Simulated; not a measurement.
A series of calculations on SiNi$_{2}$

### Relaxation

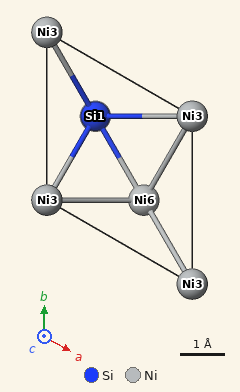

Solid SiNi2 (set up in P6_3/mmc), before the relaxation. The picture is a ball-and-stick view of the cell of the calculation, seen along the c axis.

Case: relaxed at 3 GPa.

Computed with DFT r2SCAN, scalar-relativistic, plane waves, PAW.

Input file:
```yaml
crystal:
  lattice:
    - [3.8333628945, 0.0, 0.0]
    - [-1.9166814472, 3.3197896486, 0.0]
    - [0.0, 0.0, 4.8807424863]
  atoms:
    - { symbol: Si, position: [0.3333333333, 0.6666666667, 0.75] }
    - { symbol: Si, position: [0.6666666667, 0.3333333333, 0.25] }
    - { symbol: Ni, position: [0.0, 0.0, 0.0] }
    - { symbol: Ni, position: [0.0, 0.0, 0.5] }
    - { symbol: Ni, position: [0.3333333333, 0.6666666667, 0.25] }
    - { symbol: Ni, position: [0.6666666667, 0.3333333333, 0.75] }
basis:
  ecutwfc: 500
kpoints:
  mp_grid: { grid: [12, 12, 8] }
hamiltonian:
  xc: r2scan
scf:
  occupations: { method: gaussian, width: 0.1 }
output:
  forces: true
  stress: true
  eigenvalues: true
  write_density: true
  write_potential: true
  elf: true
  volumetric_format: npy
relax:
  adjacent_minimum: "off"
  f_tol: 0.008
  max_steps: 50
  cell: { stress_tol: 0.08, p_target: 3.0 }
```

Launched with:
```bash
dft run input.yaml --threads 1 --pin off --max-ram 2560MiB --backend cpu --events-out ev --progress --plain --runs-dir out
```

> Where does the relaxation end?

Over 3 accepted moves (5 points after the start) the energy falls by 4.9 meV per atom. With the target pressure of 3 GPa, the enthalpy E + pV changes by −2.0 meV per atom. All forces vanish by symmetry, so only the cell relaxes. Pressure: 6.89 GPa at the start and 3.00 GPa at the end. At 2 points the geometry stayed and the basis and grid were re-selected for the new cell (energy shift of 0.1 meV per atom at most each time). The atoms keep their places relative to the cell (all moves are under 0.005 Å). Cell: a = b 3.833 → 3.855 Å (+0.6 %), c 4.881 → 4.900 Å (+0.4 %). Volume +1.5 %. Near-neighbour distances that change, for instance: Si1–Ni3 2.527 → 2.541 Å, Ni3–Ni5 2.527 → 2.541 Å, Si1–Ni6 2.213 → 2.226 Å, Ni3–Ni4 2.440 → 2.450 Å. The space group stays P6_3/mmc (No. 194). Cost: 7.3 min on 1 thread of Intel(R) Xeon(R) Processor @ 2.50GHz (Skylake/Cascade Lake), on a shared host, peak memory 0.71 GiB.

Step by step:

| step | E − E(0), meV/atom | pressure, GPa | volume, Å³/atom | note |
| --- | --- | --- | --- | --- |
| 0 | 0.00 | 6.89 | 10.352 |  |
| 1 | -3.07 | 4.75 | 10.438 |  |
| 2 | -4.77 | 3.04 | 10.509 |  |
| 3 | -4.90 | 3.06 | 10.509 | same geometry, new basis |
| 4 | -4.94 | 3.00 | 10.512 |  |
| 5 | -4.94 | 3.00 | 10.512 | same geometry, new basis |

### Relaxation

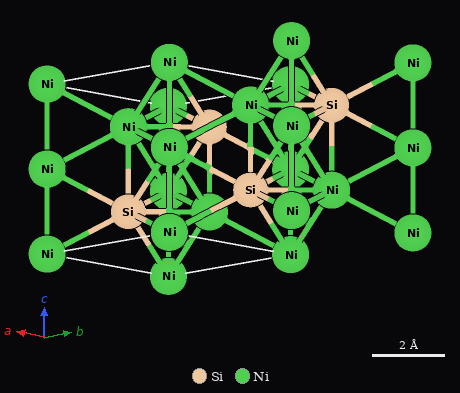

Crystalline SiNi₂ (set up in P6_3/mmc), before the relaxation. Style: ball-and-stick. Shown: the cell of the calculation, repeated 1 × 2 × 1 with one cell outlined, from a free direction.

Case: relaxed at -3 GPa.

Level of theory: DFT r2SCAN, scalar-relativistic, plane waves, PAW.

The input:
```yaml
crystal:
  lattice:
    - [3.9063770669, 0.0, 0.0]
    - [-1.9531885335, 3.3830217767, 0.0]
    - [0.0, 0.0, 4.9737061277]
  atoms:
    - { symbol: Si, position: [0.3333333333, 0.6666666667, 0.75] }
    - { symbol: Si, position: [0.6666666667, 0.3333333333, 0.25] }
    - { symbol: Ni, position: [0.0, 0.0, 0.0] }
    - { symbol: Ni, position: [0.0, 0.0, 0.5] }
    - { symbol: Ni, position: [0.3333333333, 0.6666666667, 0.25] }
    - { symbol: Ni, position: [0.6666666667, 0.3333333333, 0.75] }
basis:
  ecutwfc: 500
kpoints:
  mp_grid: { grid: [12, 12, 8] }
hamiltonian:
  xc: r2scan
scf:
  occupations: { method: gaussian, width: 0.1 }
output:
  forces: true
  stress: true
  eigenvalues: true
relax:
  adjacent_minimum: "off"
  f_tol: 0.008
  max_steps: 50
  cell: { stress_tol: 0.08, p_target: -3.0 }
```

Launched with:
```bash
dft run input.yaml --threads 1 --pin off --max-ram 2560MiB --backend cpu --events-out ev --progress --plain --runs-dir out
```

Where does the relaxation end?

The atoms keep their places relative to the cell (all moves are under 0.005 Å). Cell: a = b 3.906 → 3.885 Å (−0.5 %), c 4.974 → 4.956 Å (−0.4 %). Volume −1.4 %. Near-neighbour distances that change, for instance: Si1–Ni3 2.575 → 2.562 Å, Ni3–Ni5 2.575 → 2.562 Å, Si1–Ni6 2.255 → 2.243 Å, Ni3–Ni4 2.487 → 2.478 Å. The space group stays P6_3/mmc (No. 194). The energy falls by 4.5 meV per atom in 3 accepted moves (4 points after the start). With the target pressure of -3 GPa, the enthalpy E + pV changes by −1.6 meV per atom. All forces vanish by symmetry, so only the cell relaxes. Pressure: −6.06 GPa at the start and −3.01 GPa at the end. The SCF was repeated once at an unchanged geometry on a basis and grid sized afresh for the cell, which shifted the energy by 0.1 meV per atom at most. The run took 5.5 min on 1 thread of Intel(R) Xeon(R) Processor @ 2.50GHz (Skylake/Cascade Lake), with other jobs on the host, peak memory 0.73 GiB.

### Series

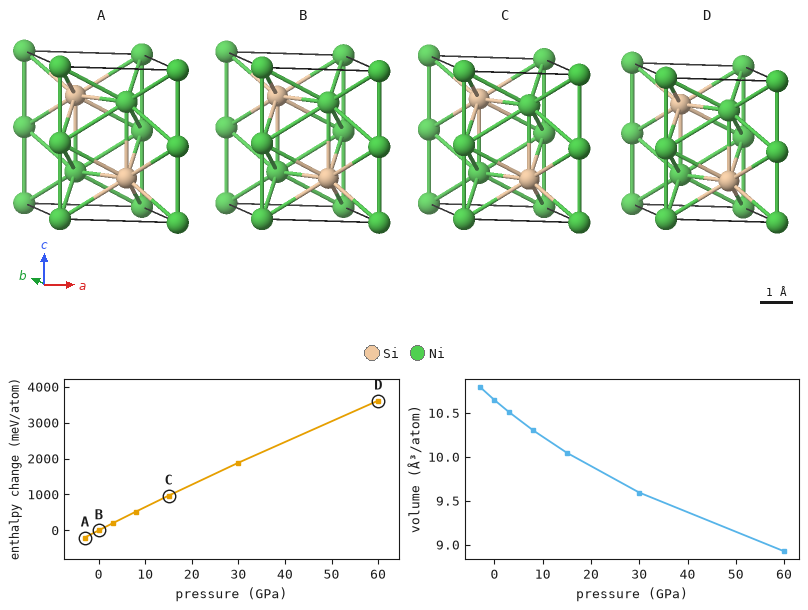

Members of a series of calculations on a crystal of SiNi₂ (set up in P6_3/mmc), marked on the first curve. The picture is a ball-and-stick view of the cell of the calculation, seen slightly off an axis.

Computed with DFT r2SCAN, scalar-relativistic, plane waves, PAW. Settings: plane-wave cutoff 500 eV; k-point mesh 12 × 12 × 8; occupations gaussian; smearing width 0.1 eV; no spin polarisation.

**Describe the series.**

The structure is relaxed at several pressures. A (pressure −3.0 GPa): enthalpy change −201 meV/atom, volume 10.80 Å³ per atom. B (pressure 0.0 GPa): enthalpy change 0.0 meV/atom, volume 10.65 Å³ per atom. C (pressure 15.0 GPa): enthalpy change 967 meV/atom, volume 10.05 Å³ per atom. D (pressure 60.0 GPa): enthalpy change 3616 meV/atom, volume 8.93 Å³ per atom. The rest compares A with D. The drawn cell changes as follows: a = b 3.885 → 3.670 Å (−5.5 %), c 4.956 → 4.593 Å (−7.3 %); the volume changes by −17.3 %. Among the bonded contacts that change: Ni–Ni 2.478 → 2.296 Å, Ni–Si 2.478 → 2.296 Å, Ni–Ni 2.562 → 2.410 Å.
